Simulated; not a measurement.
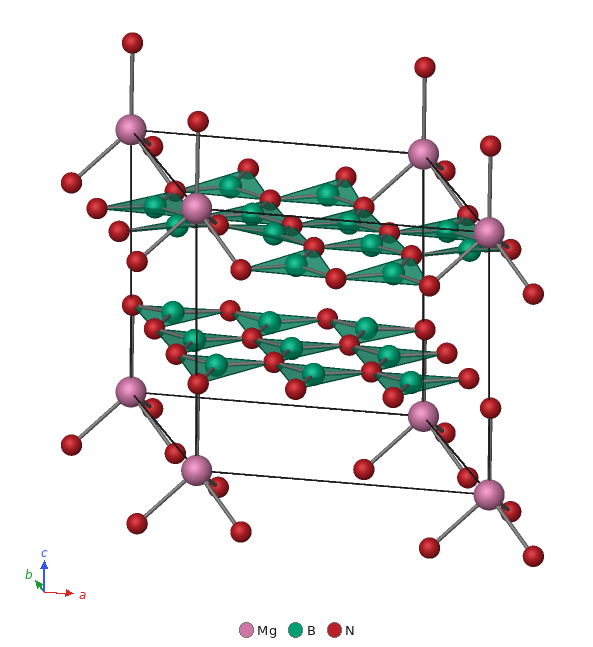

Polyhedral representation of a periodic structure, projected slightly off an axis. The edges of the simulation cell are marked. Some neighbours outside the box are added.

Cell: a = 7.49 Å, b = 7.49 Å, c = 6.64 Å, α = 90.00°, β = 90.00°, γ = 120.00°.

Treated as bonds: B–N up to 1.80 Å, Mg–N up to 2.76 Å (cut-off distances).

The composition is MgB17N18.

Question: Give the coordination environment of B.

Answer: Three N in a trigonal planar arrangement at about 1.4 to 1.5 Å.

Question: What is Mg bonded to?

Answer: Four N at about 1.9 to 2.2 Å.

Question: Describe the bonded network.

Answer: The contacts within bonding distance build MgB17N18 layers parallel to (001).

It goes back to a measured structure from the Crystallography Open Database, repeated into a supercell with a point defect put in. The atoms were relaxed in a fixed cell with the program, DFT, PBE, plane-wave PAW, scalar-relativistic.

At this level of theory the cell isn't at rest (compressed, at 9 GPa), so its distances can differ from those at equilibrium, the more so the softer the solid.

Time and hardware: the run behind this (36 atoms in its input) needed 5.4 min of wall time on 4 threads of Intel Xeon Platinum 8259CL (Skylake/Cascade Lake), with a peak memory of 1.7 GiB. The host was shared, so the time is rough. The program was a development build.
